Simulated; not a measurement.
## B3N4: geometry relaxation (part 4 of 4)

The same run, continued: B3N4 (slab, 7 atoms in the cell); DFT PBE+D3(BJ), scalar-relativistic, plane waves, PAW, spin-polarised; cutoff 420 eV, 12×12×1 k-mesh, Gaussian smearing of 0.05 eV, collinear spins. The structure derives from a Materials Project entry. The input holds or restrains some coordinates. It belongs to a series of runs on one base structure; here: N put at a top B site.

Geometry of the input (Å; fractional positions):
```
2.5052  0.0000  0.0000
1.2501  2.1710  0.0000
0.0000  0.0000  25.6790
B  0.4999  0.4999  0.3310
N  0.8334  0.8334  0.3310
B  0.9999  0.9999  0.4611
N  0.3334  0.3334  0.4611
B  0.4999  0.4999  0.5911
N  0.8334  0.8334  0.5911
N  0.4999  0.4999  0.6519
```

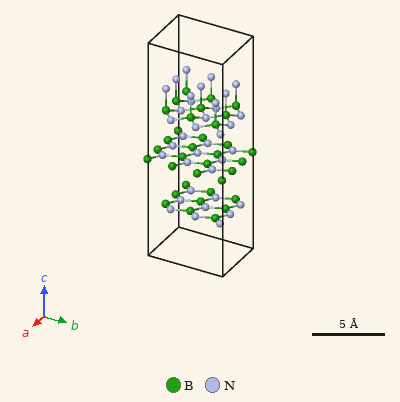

The geometry at step 5 of the log (ball-and-stick view of the 3 × 3 repeat of the cell, with the vacuum cut short, seen slightly off an axis).

What the program printed, continued:
```
  k-point 0 ↑: bands = ["-20.6928", "-19.6063", "-19.4629", "-16.0542", "-7.8645", "-7.2036", "-6.3842", "-3.2530", "-3.2282", "-3.2175", "-3.2049", "-3.1933", "-3.1732", "-1.8178", "0.7730", "0.7756", "3.1119", "4.5096", "5.3208", "6.2874", "6.6064", "7.8018", "8.2907"]
  k-point 1 ↑: bands = ["-20.5471", "-19.4720", "-19.3308", "-15.9370", "-7.6943", "-7.0424", "-6.2245", "-3.9076", "-3.8051", "-3.7614", "-3.4923", "-3.4684", "-3.4328", "-1.6747", "0.4244", "0.7162", "3.3367", "4.7332", "5.5249", "6.4894", "6.8119", "7.9879", "8.3519"]
  k-point 2 ↑: bands = ["-20.1160", "-19.0765", "-18.9417", "-15.6047", "-7.2030", "-6.5700", "-5.7809", "-5.4153", "-5.2091", "-5.1605", "-4.1217", "-4.0989", "-4.0539", "-1.7698", "-0.3211", "0.5366", "3.9807", "5.3713", "6.0535", "7.0818", "7.3707", "8.1067", "8.5567"]
  k-point 42 ↓: bands = ["-16.8631", "-16.4828", "-16.4161", "-14.6511", "-10.8110", "-10.7169", "-10.2542", "-6.0569", "-6.0130", "-5.9146", "-5.6615", "-3.6485", "-3.0266", "-2.6118", "-1.3666", "-0.2111", "2.6147", "3.4021", "6.5418", "7.8398", "7.9931", "10.5678", "10.8629"]
--- Relaxed structure (9 steps of the walk, 9 accepted, 0 SCFs on fresh bases) ---
  F+E_penalty+E_count = -2007.00726277 eV   max|allowed force component| = 1.926e-2 eV/Å
  atoms:
    - { symbol: B, position: [0.49989312629999993, 0.49989312629999993, 0.3310102346] }
    - { symbol: N, position: [0.8334068836999999, 0.8334068837, 0.3310102346] }
    - { symbol: B, position: [0.875549928968476, 0.8755499289684767, 0.4615263472677988] }
    - { symbol: N, position: [0.20897031890390833, 0.20897031890390821, 0.4611500844382557] }
    - { symbol: B, position: [0.5571236563358919, 0.5571236563358919, 0.5892839068946536] }
    - { symbol: N, position: [0.8905728955173633, 0.8905728955173632, 0.5765965364029221] }
    - { symbol: N, position: [0.5564166693121209, 0.5564166693121212, 0.6494805496964621] }
--- Löwdin populations: 7 sites ---
  site symbol       q [e]    m [muB]
     0      B      2.5899    -0.0000
     1      N      5.3422     0.0001
     2      B      2.6111    -0.0006
     3      N      5.3286     0.0041
     4      B      2.7278    -0.0116
     5      N      5.1668     0.1285
     6      N      5.0238     0.0528
  spilling = 0.007235 (of n_electrons = 29.000000)
```

File populations.tsv:
```
# site	symbol	l	j	q_up	q_dn
# orbitals = lowdin
# n_electrons = 29.000000
# spilling = 0.007235
0	B	0_2S	-	0.312401	0.312404
0	B	1_2P	-	0.982531	0.982539
1	N	0_2S	-	0.577711	0.577709
1	N	1_2P	-	2.093444	2.093369
2	B	0_2S	-	0.312954	0.313040
2	B	1_2P	-	0.992265	0.992798
3	N	0_2S	-	0.576340	0.576171
3	N	1_2P	-	2.090017	2.086072
4	B	0_2S	-	0.304884	0.307159
4	B	1_2P	-	1.053249	1.062544
5	N	0_2S	-	0.621660	0.617756
5	N	1_2P	-	2.025980	1.901395
6	N	0_2S	-	0.878774	0.879498
6	N	1_2P	-	1.659516	1.605991
```

Trajectory as extended XYZ (Å, eV, eV/Å), 9 frames, from step=1 to step=9:
```
7
Lattice="2.5052 0.0000 0.0000 1.2501 2.1710 0.0000 0.0000 0.0000 25.6790" Properties=species:S:1:pos:R:3:forces:R:3 step=1 energy=-2006.23020
B     1.8772    1.0853    8.5000    0.0068   0.0039   0.0151
N     3.1297    1.8093    8.5000   -0.0067  -0.0039  -0.0212
B     3.7549    2.1708   11.8395    0.0016   0.0009   0.0251
N     1.2520    0.7238   11.8395   -0.0052  -0.0030  -0.0014
B     1.8772    1.0853   15.1790    0.0021   0.0012   2.6377
N     3.1297    1.8093   15.1790    0.0025   0.0014  -4.7189
N     1.8772    1.0853   16.7390   -0.0011  -0.0006   2.0636
7
Lattice="2.5052 0.0000 0.0000 1.2501 2.1710 0.0000 0.0000 0.0000 25.6790" Properties=species:S:1:pos:R:3:forces:R:3 step=2 energy=-2006.80774
B     1.8772    1.0853    8.5000    0.0086   0.0050   0.0261
N     3.1297    1.8093    8.5000   -0.0082  -0.0047  -0.0033
B     3.7367    2.1603   11.9590   -0.0045  -0.0026  -0.0105
N     1.2338    0.7133   11.9577   -0.0072  -0.0042  -0.0683
B     1.8891    1.0921   15.1684    0.0007   0.0004   1.7598
N     3.1415    1.8162   15.0096    0.0085   0.0049  -2.3090
N     1.8890    1.0921   16.7433    0.0021   0.0012   0.6046
7
Lattice="2.5052 0.0000 0.0000 1.2501 2.1710 0.0000 0.0000 0.0000 25.6790" Properties=species:S:1:pos:R:3:forces:R:3 step=3 energy=-2006.92650
B     1.8772    1.0853    8.5000    0.0072   0.0042   0.0197
N     3.1297    1.8093    8.5000   -0.0057  -0.0033  -0.0153
B     3.6944    2.1358   11.8739   -0.0099  -0.0057   0.0629
N     1.1914    0.6887   11.8719   -0.0040  -0.0023  -0.0360
B     1.9163    1.1078   15.3328    0.0021   0.0012  -1.8389
N     3.1687    1.8319   14.9625    0.0103   0.0060   0.2319
N     1.9164    1.1079   16.7888   -0.0001  -0.0001   1.5760
7
Lattice="2.5052 0.0000 0.0000 1.2501 2.1710 0.0000 0.0000 0.0000 25.6790" Properties=species:S:1:pos:R:3:forces:R:3 step=4 energy=-2006.98547
B     1.8772    1.0853    8.5000    0.0040   0.0023  -0.0018
N     3.1297    1.8093    8.5000    0.0010   0.0006  -0.0448
B     3.6196    2.0925   11.7311   -0.0021  -0.0012  -0.0179
N     1.1166    0.6455   11.7231   -0.0099  -0.0057   0.1220
B     1.9619    1.1342   15.3157    0.0131   0.0076   0.0451
N     3.2145    1.8584   14.9912   -0.0060  -0.0035   0.1147
N     1.9612    1.1338   16.8767   -0.0001  -0.0001  -0.2173
7
Lattice="2.5052 0.0000 0.0000 1.2501 2.1710 0.0000 0.0000 0.0000 25.6790" Properties=species:S:1:pos:R:3:forces:R:3 step=5 energy=-2006.99197
B     1.8772    1.0853    8.5000    0.0051   0.0030   0.0068
N     3.1297    1.8093    8.5000    0.0000   0.0000  -0.0323
B     3.5950    2.0783   11.7747   -0.0042  -0.0025   0.1009
N     1.0920    0.6313   11.7754   -0.0087  -0.0050  -0.0260
B     1.9716    1.1398   15.3052    0.0060   0.0035   0.0492
N     3.2241    1.8639   14.9839    0.0006   0.0003   0.0353
N     1.9706    1.1392   16.8613    0.0013   0.0007  -0.1338
7
Lattice="2.5052 0.0000 0.0000 1.2501 2.1710 0.0000 0.0000 0.0000 25.6790" Properties=species:S:1:pos:R:3:forces:R:3 step=6 energy=-2007.00243
B     1.8772    1.0853    8.5000    0.0087   0.0050   0.0242
N     3.1297    1.8093    8.5000   -0.0044  -0.0025  -0.0035
B     3.5011    2.0241   11.9366   -0.0094  -0.0054  -0.0011
N     0.9981    0.5770   11.9278   -0.0094  -0.0054  -0.0213
B     2.0120    1.1632   15.2103    0.0014   0.0008   0.0509
N     3.2644    1.8872   14.8880    0.0129   0.0074  -0.0229
N     2.0104    1.1623   16.7594    0.0003   0.0002  -0.0262
7
Lattice="2.5052 0.0000 0.0000 1.2501 2.1710 0.0000 0.0000 0.0000 25.6790" Properties=species:S:1:pos:R:3:forces:R:3 step=7 energy=-2007.00543
B     1.8772    1.0853    8.5000    0.0095   0.0055   0.0238
N     3.1297    1.8093    8.5000   -0.0047  -0.0027  -0.0033
B     3.3906    1.9602   11.9235   -0.0045  -0.0026   0.0482
N     0.8875    0.5131   11.9173   -0.0054  -0.0031  -0.0714
B     2.0655    1.1941   15.1786    0.0039   0.0023  -0.0111
N     3.3179    1.9182   14.8550   -0.0007  -0.0004  -0.0389
N     2.0627    1.1925   16.7217    0.0019   0.0011   0.0527
7
Lattice="2.5052 0.0000 0.0000 1.2501 2.1710 0.0000 0.0000 0.0000 25.6790" Properties=species:S:1:pos:R:3:forces:R:3 step=8 energy=-2007.00696
B     1.8772    1.0853    8.5000    0.0106   0.0061   0.0203
N     3.1297    1.8093    8.5000   -0.0063  -0.0037  -0.0074
B     3.2805    1.8965   11.8807    0.0012   0.0007   0.0067
N     0.7773    0.4493   11.8713    0.0007   0.0004  -0.0187
B     2.1078    1.2186   15.1401    0.0001   0.0000  -0.0282
N     3.3601    1.9425   14.8140   -0.0094  -0.0054   0.0028
N     2.1044    1.2166   16.6843    0.0031   0.0018   0.0245
7
Lattice="2.5052 0.0000 0.0000 1.2501 2.1710 0.0000 0.0000 0.0000 25.6790" Properties=species:S:1:pos:R:3:forces:R:3 step=9 energy=-2007.00726
B     1.8772    1.0853    8.5000    0.0102   0.0059   0.0172
N     3.1297    1.8093    8.5000   -0.0054  -0.0031  -0.0117
B     3.2879    1.9008   11.8515    0.0002   0.0001   0.0013
N     0.7847    0.4537   11.8419   -0.0008  -0.0005   0.0022
B     2.0922    1.2095   15.1322   -0.0026  -0.0015  -0.0193
N     3.3443    1.9334   14.8064   -0.0035  -0.0020   0.0095
N     2.0895    1.2080   16.6780    0.0019   0.0011   0.0007
```

Summary:

```tsv
quantity	value
outcome	converged under the restraints of the input
electrons treated	29
free energy	−2007.0073 eV
work function, top face	7.79 eV
work function, bottom face	5.12 eV
Fermi energy	−1.194 eV
gap on the k-point mesh	none (metallic)
net moment of the cell	0.17 μB
integrated absolute moment	0.19 μB
final volume	139.66 Å³
work function (upper face)	7.79 eV
largest force (length of the vector) at the end, held atoms and coordinates included	0.021 eV/Å
hardware	1 thread of Arm Neoverse V2, 24 GiB of memory available, shared host
wall time	7.2 min
peak memory	0.51 GiB
```

Notes:

Warnings of the run: starting moments were lost or changed.
